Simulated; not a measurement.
System: BN, space group P6_3/mmc (No. 194).

The given structure:
```yaml
crystal:
  lattice:
    - [2.50098, 0.00000, 0.00000]
    - [-1.25049, 2.16591, 0.00000]
    - [0.00000, 0.00000, 6.87416]
  atoms:
    - { symbol: B, position: [0.33333, 0.66667, 0.25000] }
    - { symbol: B, position: [0.66667, 0.33333, 0.75000] }
    - { symbol: N, position: [0.33333, 0.66667, 0.75000] }
    - { symbol: N, position: [0.66667, 0.33333, 0.25000] }
```

Computed with an electronic-structure code: all atoms of one element of a crystal moved along a line, all else fixed, by plane-wave density functional theory with PAW datasets, free energies less that of the undisturbed cell, pressure positive in compression; scalar-relativistic. Level: r2SCAN, no spin polarisation.

```tsv
setting	value
wave cutoff	500 eV
k mesh	12×12×4
occupations	Gaussian
smearing width	0.05 eV
k shift	(0, 0, 0) (mesh steps)
start	relaxed
moved element	B
direction	(0.7071, 0.7071, 0) (Cartesian unit vector)
```

The points at displacement −0.075, −0.025, 0.05 and 0.1 follow from computed ones by symmetry.

Predict the energy change, force along the direction (sum over moved atoms) and pressure against displacement. The displacement takes the values −0.1000, −0.0750, −0.0500, −0.0250, 0.0000, 0.0125, 0.0250, 0.0375, 0.0500, 0.0625, 0.0750, 0.0875, 0.1000 Å.

The energy rises on both sides of the starting structure, which is therefore the lowest of these points. The energy change is 0.4222 eV/cell at displacement −0.1000 Å and 0.4222 eV/cell at 0.1000 Å; the lowest computed point is at displacement 0.0000 Å (0.0000 eV/cell). The force along the direction (sum over moved atoms) falls from 8.5 eV/Å at displacement −0.1000 Å to −8.5 eV/Å at 0.1000 Å, and changes sign near 0.000 Å. The pressure goes from 3.747 GPa at displacement −0.1000 Å to 3.747 GPa at 0.1000 Å, not monotonically, with a low of −0.011 GPa at 0.0000 Å. The harmonic force constant k (E = k x²/2 near the start) is 84.1 eV/Å².

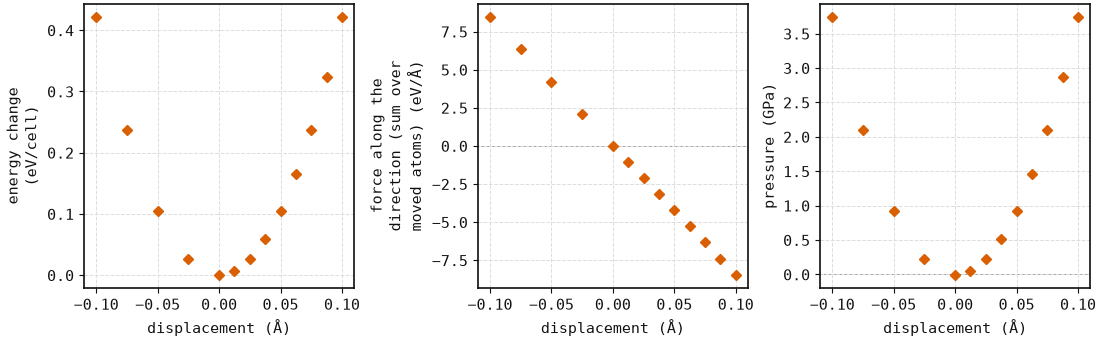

Time and hardware: 9 of the runs behind this (r2SCAN single point; inputs of 4 atoms) took 2.9 to 18 s of wall time each (median 13 s), on one thread of Intel Xeon Platinum 8488C (Sapphire Rapids). Launch command: `dft run input.yaml --threads 1 --pin off --max-ram 2560MiB --backend cpu --events-out ev --progress --plain --runs-dir out`. The hosts were shared with other jobs. The program was a development build.
